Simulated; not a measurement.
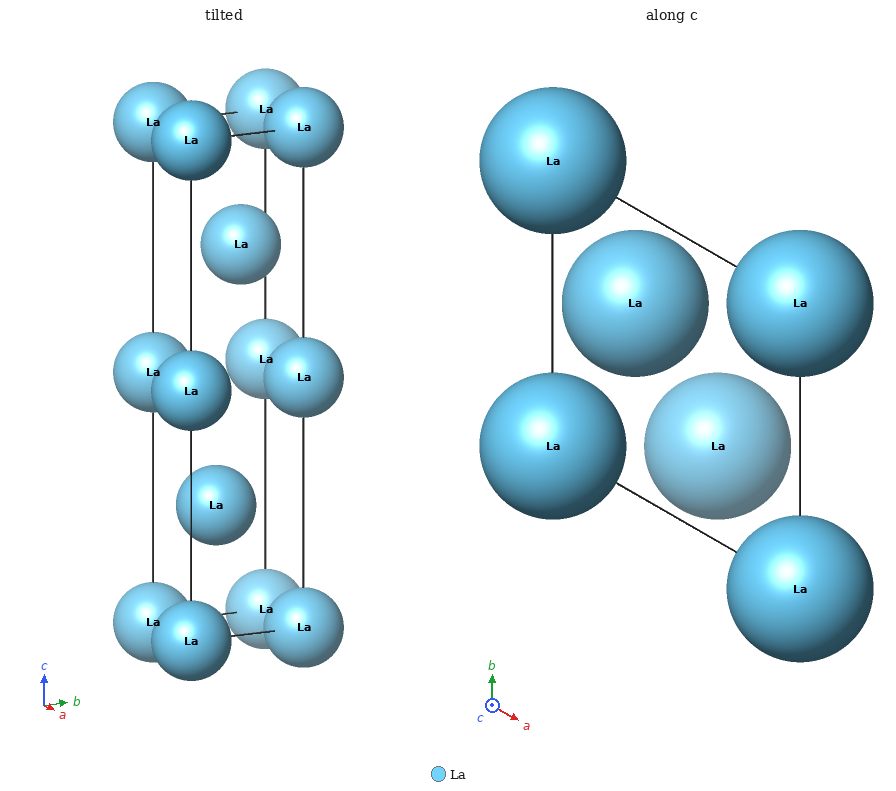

La, double hexagonal close-packed (α-La type), space group P6₃/mmc (No. 194), a = 3.770 Å, b = 3.770 Å, c = 12.159 Å, α = 90.00°, β = 90.00°, γ = 120.00°. The figure gives a spheres-only picture of the atoms, viewed slightly off an axis and along the c axis. The parallelepiped is the conventional unit cell. This one geometry was run with eight functionals. The cell is a structure as deposited in the Crystallography Open Database.

Alike in all runs: unnamed code; potentials built-in PAW; cutoff 420 eV; k mesh 5 × 5 × 2 on the run's cell of 4 atoms; occupations fermi-dirac, width 0.05 eV; no spin polarisation; no spin-orbit coupling. All runs are metallic.

| level | pressure (GPa) |
| --- | --- |
| LDA | -3.3 |
| PBE0 | ? |
| HSE06 | 1.3 |
| PBE | 0.1 |
| PBEsol | -2.0 |
| revPBE | 1.0 |
| BLYP | 2.0 |
| RPBE | 1.4 |

Q: Fill in the row of PBE0.

A: Pressure 1.4 GPa. That is level with RPBE in pressure.

Q: Order the levels by the equilibrium volume that these pressures point to, smallest first.

A: LDA (-3.3 GPa), PBEsol (-2.0 GPa), PBE (0.1 GPa), revPBE (1.0 GPa), HSE06 (1.3 GPa), RPBE and PBE0 (1.4 GPa), BLYP (2.0 GPa). A higher pressure at one volume points to a larger equilibrium volume, as long as the bulk moduli are alike; rows a few tenths of a GPa apart can't be told apart.

Notes on single rows: PBE0 and HSE06: the k mesh is coarse (spacing up to 0.38 Å⁻¹), so the values aren't converged, least of all with exact exchange.

Caveat: the k mesh is coarse (spacing up to 0.38 Å⁻¹), so the values aren't converged; rows whose functional differs from that of their potentials carry a shift in pressure and volume, which can reorder them.

Timing: 8 timed runs behind this (inputs of 4 atoms) took 2.7 to 50 s of wall time each (median 3.5 s), on 2 threads of Intel Xeon 6975P-C (Granite Rapids). Launch command: `dft run input.yaml --threads 2 --pin off --max-ram 5632MiB --backend cpu --events-out ev --progress --plain --runs-dir out`. The hosts were shared, so the times are rough. The program was a development build.
